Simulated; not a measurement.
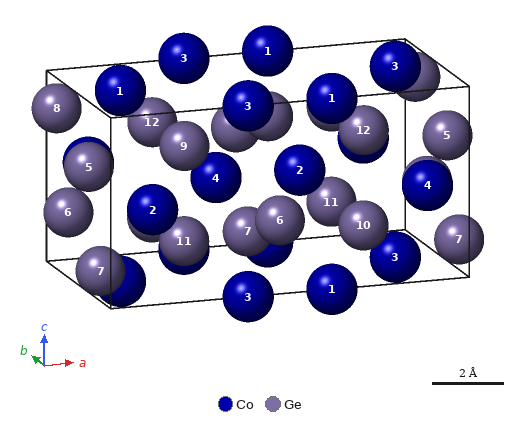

The starting point is crystalline CoGe₂ (set up in Cmce). Style: spheres-only. Shown: the conventional cell (2 times the calculation's cell), slightly off an axis. Lengths and directions refer to the drawn axes.

These are results of DFT PBEsol, scalar-relativistic, plane waves, PAW, not measurements. Settings: plane-wave cutoff 420 eV; k-point mesh 8 × 8 × 6; occupations gaussian; smearing width 0.1 eV; no spin polarisation.

Now this is done to it. The volume is changed by +3.0 %. The cell's shape and the atoms are relaxed at that volume.

Input
```yaml
crystal:
  lattice:
    - [5.4321371963, -2.8213631247, 0.0]
    - [5.4321371963, 2.8213631247, 0.0]
    - [0.0, 0.0, 5.6498042677]
  atoms:
    - { symbol: Co, position: [0.6167209509, 0.6167209509, 0.0] }
    - { symbol: Co, position: [0.1167209509, 0.1167209509, 0.5] }
    - { symbol: Co, position: [0.3832790491, 0.3832790491, 0.0] }
    - { symbol: Co, position: [0.8832790491, 0.8832790491, 0.5] }
    - { symbol: Ge, position: [0.6586579751, 0.3413420249, 0.6587037383] }
    - { symbol: Ge, position: [0.3413420249, 0.6586579751, 0.3412962617] }
    - { symbol: Ge, position: [0.8413420249, 0.1586579751, 0.1587037383] }
    - { symbol: Ge, position: [0.1586579751, 0.8413420249, 0.8412962617] }
    - { symbol: Ge, position: [1.0018959477, 0.4981040523, 0.75] }
    - { symbol: Ge, position: [0.4981040523, 1.0018959477, 0.25] }
    - { symbol: Ge, position: [-0.0018959477, 0.5018959477, 0.25] }
    - { symbol: Ge, position: [0.5018959477, -0.0018959477, 0.75] }
basis:
  ecutwfc: 420
kpoints:
  mp_grid: { grid: [8, 8, 6] }
hamiltonian:
  xc: pbesol
scf:
  occupations: { method: gaussian, width: 0.1 }
output:
  forces: true
  stress: true
  eigenvalues: true
relax:
  adjacent_minimum: "off"
  f_tol: 0.01
  max_steps: 30
  cell: { stress_tol: 0.1, fix: [volume] }
```

Run as
```bash
dft run input.yaml --threads 2 --pin off --max-ram 5120MiB --backend cpu --events-out ev --progress --plain --runs-dir out
```

Predict the response.

Energy change: +5.5 meV per atom. The pressure goes from 0.0 to −4.0 GPa. The drawn cell changes as follows: a 10.758 → 10.870 Å (+1.0 %), b 5.587 → 5.641 Å (+1.0 %), c 5.594 → 5.648 Å (+1.0 %); the volume changes by +3.0 %. The largest moves relative to the cell, 0.005 Å, are those of Ge5, Ge6, Ge7 and Ge8. Ge7 goes along [0 1 1]. Largest moves by element: Ge 0.005 Å, Co 0.002 Å. Some distances before and after: Ge–Ge 2.509 → 2.543 Å, Co–Ge 2.436 → 2.462 Å, Co–Ge 2.450 → 2.471 Å, Co–Co 2.511 → 2.533 Å. The space group stays Cmce (No. 64).

Limits of the set-up: an element that often carries a moment was run without spin polarisation.

Wall time of the runs with 12 atoms in the input: PBEsol single point, 3 min; PBEsol fixed-volume relaxation, 3.5 min. They ran on 2 threads of Intel Xeon Platinum 8488C (Sapphire Rapids). Each time covers all that its run computed. The hosts were shared, and the program was a development build.
